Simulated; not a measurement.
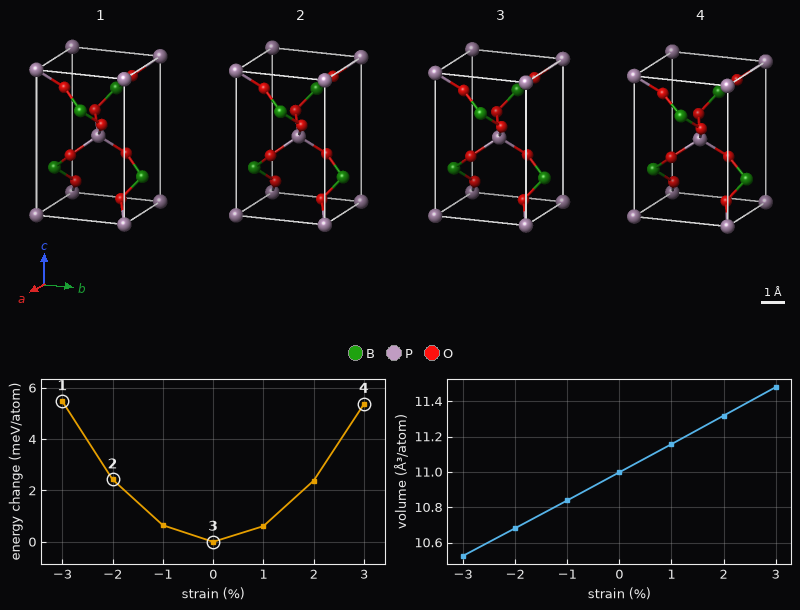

Members of a series of calculations on a crystal of BPO$_{4}$ (set up in I-4), marked on the first curve. A ball-and-stick model of the cell of the calculation, seen slightly off an axis.

All numbers below come from an electronic-structure code, DFT PBE, scalar-relativistic, plane waves, PAW. Settings: plane-wave cutoff 420 eV; k-point mesh 6 × 6 × 4; occupations gaussian; smearing width 0.02 eV; no spin polarisation.

### Which kind of strain is it, and how does the structure respond?

Biaxial strain in the a–b plane, c and atoms relaxed. 1 (strain −3.0 %): energy change 5.5 meV/atom, volume 10.52 Å³ per atom. 2 (strain −2.0 %): energy change 2.4 meV/atom, volume 10.68 Å³ per atom. 3 (strain 0.0 %): energy change 0.0 meV/atom, volume 11.00 Å³ per atom. 4 (strain 3.0 %): energy change 5.4 meV/atom, volume 11.48 Å³ per atom. The rest compares 1 with 4. The drawn cell changes as follows: a = b 4.302 → 4.569 Å (+6.2 %), c 6.822 → 6.600 Å (−3.3 %); the volume changes by +9.1 %. Some distances before and after: B–O 1.471 → 1.476 Å.

Time and hardware: 7 of the runs behind this (inputs of 12 atoms) needed 14 to 88 s of wall time each (median 72 s), on one thread of Intel Xeon 6975P-C (Granite Rapids) or Intel Xeon Platinum 8488C (Sapphire Rapids). The hosts were shared, and the program was a development build.
